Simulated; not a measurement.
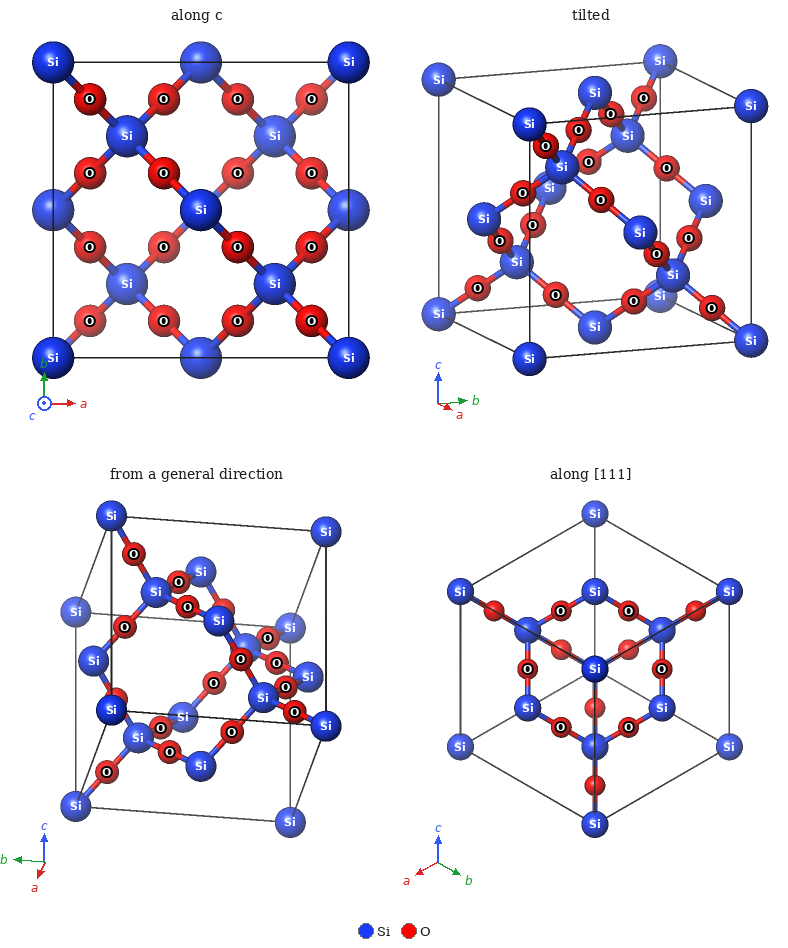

Crystal structure, ball-and-stick style, seen along the c axis, slightly off an axis, from a general direction and along [111]. The conventional unit cell is drawn as a box.

Question: What composition does the cell have?

Answer: SiO₂. The cell holds 8 Si, 16 O, counting shared atoms by their share.

Question: To which lattice type does it belong?

Answer: Face-centred cubic.

Question: Describe the environment of the O atoms.

Answer: Two Si in a linear arrangement.

Question: What is Si bonded to?

Answer: Four O in a tetrahedral arrangement.

Question: How do the bonded atoms link up through the crystal?

Answer: The bonds build a three-dimensional framework.

Provenance: a structure as deposited in the Crystallography Open Database. Earlier steps of the study may have refined or changed the cell and positions. A calculation with the program used it as input.

At this level of theory the cell isn't at rest (compressed, at 27 GPa), so its distances can differ from those at equilibrium, the more so the softer the solid.

Cost: the PBE single point behind this (18 atoms in its input) took 3.3 s of wall time on 4 threads of Arm Neoverse N1, with a peak memory of 0.59 GiB. Launch command: `dft run input.yaml --threads 4 --pin off --max-ram 5120MiB --backend cpu --events-out ev --progress --plain --runs-dir out`. The host was shared, and the program was a development build.
